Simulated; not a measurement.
ZrS$_{2}$: several calculations on one system

Part 1: One mode

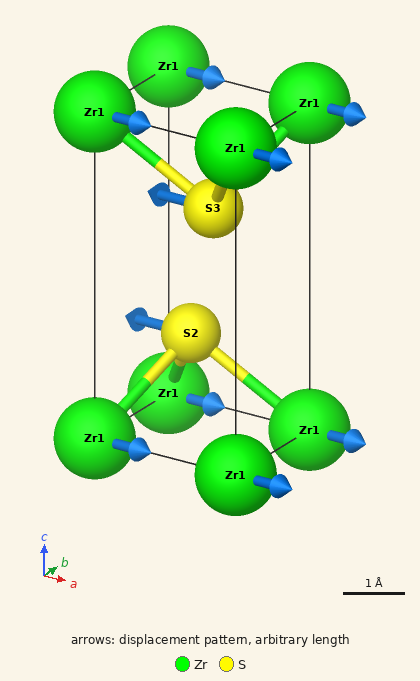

One vibrational mode of solid ZrS2 relaxed at 3 GPa at the zone centre. The blue arrows give the relative displacements of the atoms. The picture is a ball-and-stick view of the cell of the calculation, seen slightly off an axis.

All numbers below come from an electronic-structure code, DFT PBE+D3(BJ), scalar-relativistic, plane waves, PAW.

Input
```yaml
crystal:
  lattice:
    - [3.5853956039, 0.0, 0.0]
    - [-1.7926978019, 3.1050436756, 0.0]
    - [0.0, 0.0, 5.5011647195]
  atoms:
    - { symbol: Zr, position: [0.0, 0.0, 0.0] }
    - { symbol: S, position: [0.3333333333, 0.6666666667, 0.2672470287] }
    - { symbol: S, position: [0.6666666667, 0.3333333333, 0.7327529713] }
basis:
  ecutwfc: 420
kpoints:
  mp_grid: { grid: [12, 12, 8] }
hamiltonian:
  xc: pbe
  dispersion: d3bj
scf:
  occupations: { method: fixed }
output:
  eigenvalues: true
phonons:
  method: dfpt
  dielectric: true
  rigid_motions: translations
  eigenvectors: true
```

Command:
```bash
dft run input.yaml --threads 1 --pin off --max-ram 3072MiB --backend cpu --events-out ev --progress --plain --runs-dir out
```

Frequencies are those without the non-analytic (LO–TO) term.

Q: Describe the mode and give its frequency.

A: This is the E_u mode (doubly degenerate; one member of the set is drawn) at 169 cm⁻¹, the lowest optical level, infrared-active by symmetry. The S sublattice moves against the Zr sublattice, along a; the kinetic energy is shared as S 59 %, Zr 41 %. Its infrared intensity is 59 (D/Å)²/amu for the set.

Part 2: One mode

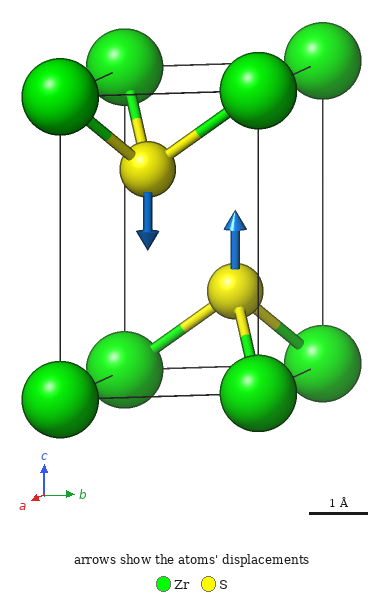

One vibrational mode of solid ZrS₂ relaxed at 8 GPa at the zone centre. The blue arrows give the relative displacements of the atoms. A ball-and-stick model of the cell of the calculation, seen slightly off an axis.

Theory: DFT PBE+D3(BJ), scalar-relativistic, plane waves, PAW. Set-up: plane-wave cutoff 420 eV; k-point mesh 12 × 12 × 8; occupations fermi dirac; smearing width 0.15 eV; target pressure 8 GPa; no spin polarisation.

The frequencies depend somewhat on the k-mesh and the smearing.

### Describe the mode and give its frequency.

This is the A₁g mode at 44.7 meV, the highest optical level, Raman-active by symmetry. The Zr atoms stay at rest; all motion is along c; atoms of one kind move against one another, with no net shift of their sublattice.

Part 3: Softest mode

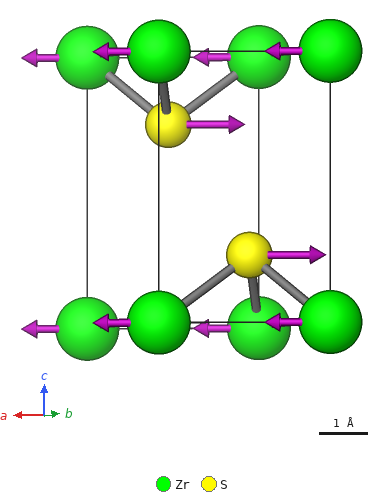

The lowest optical mode of solid ZrS2, space group P-3m1 (No. 164), at the zone centre. Displacements are drawn as purple arrows; their common scale and sign are arbitrary. Style: ball-and-stick. Shown: the cell of the calculation, from a free direction.

All numbers below come from an electronic-structure code, DFT PBE+D3(BJ), scalar-relativistic, plane waves, PAW.

Input
```yaml
crystal:
  lattice:
    - [3.6346067953, 0.0, 0.0]
    - [-1.8173033976, 3.1476618175, 0.0]
    - [0.0, 0.0, 5.7202132794]
  atoms:
    - { symbol: Zr, position: [0.0, 0.0, 0.0] }
    - { symbol: S, position: [0.3333333333, 0.6666666667, 0.2553325933] }
    - { symbol: S, position: [0.6666666667, 0.3333333333, 0.7446674067] }
basis:
  ecutwfc: 420
kpoints:
  mp_grid: { grid: [12, 12, 6] }
hamiltonian:
  xc: pbe
  dispersion: d3bj
scf:
  occupations: { method: fixed }
output:
  eigenvalues: true
phonons:
  method: dfpt
  dielectric: true
  rigid_motions: translations
  eigenvectors: true
```

Command:
```bash
dft run input.yaml --threads 1 --pin off --max-ram 3072MiB --backend cpu --events-out ev --progress --plain --runs-dir out
```

Frequencies are those without the non-analytic (LO–TO) term.

**Is this crystal at a minimum with respect to the drawn distortion?**

Yes: this softest mode has a real frequency, and so have all others here. That speaks for this wave vector alone: the rest of the zone wasn't checked in this run. This is the E_u mode (doubly degenerate; one member of the set is drawn) at 158 cm⁻¹, the lowest optical level, infrared-active by symmetry. The S sublattice moves against the Zr sublattice, along a; the kinetic energy is shared as S 59 %, Zr 41 %. Its infrared intensity is 59 (D/Å)²/amu for the set.

Part 4: Softest mode

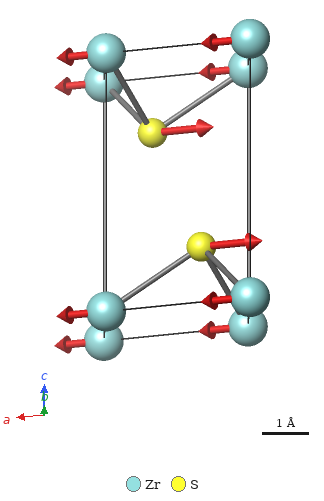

The lowest optical mode of crystalline ZrS2 at 1.02 times its rest volume, space group P-3m1 (No. 164), at the zone centre. The red arrows are the displacements of the atoms (eigenvector over the root of the mass), of arbitrary overall length and sign. A ball-and-stick model of the cell of the calculation, seen from a free direction.

Theory: DFT PBE+D3(BJ), scalar-relativistic, plane waves, PAW. Set-up: plane-wave cutoff 420 eV; k-point mesh 12 × 12 × 6; occupations fixed; no spin polarisation.

Frequencies are those without the non-analytic (LO–TO) term.

Is the structure stable against all modes at this point?

Answer. Yes: this softest mode has a real frequency, and so have all others here. That speaks for this wave vector alone: the rest of the zone wasn't checked in this run. This is the E_u mode (doubly degenerate; one member of the set is drawn) at 155 cm⁻¹, the lowest optical level, infrared-active by symmetry. The S sublattice moves against the Zr sublattice, along a; the kinetic energy is shared as S 59 %, Zr 41 %. Its infrared intensity is 59 (D/Å)²/amu for the set.

Timing: 4 timed runs behind this (PBE+D3(BJ) phonon) needed 77 s to 4.1 min of wall time each, on one thread of Intel Xeon Platinum 8488C (Sapphire Rapids). The hosts were shared, and the program was a development build.
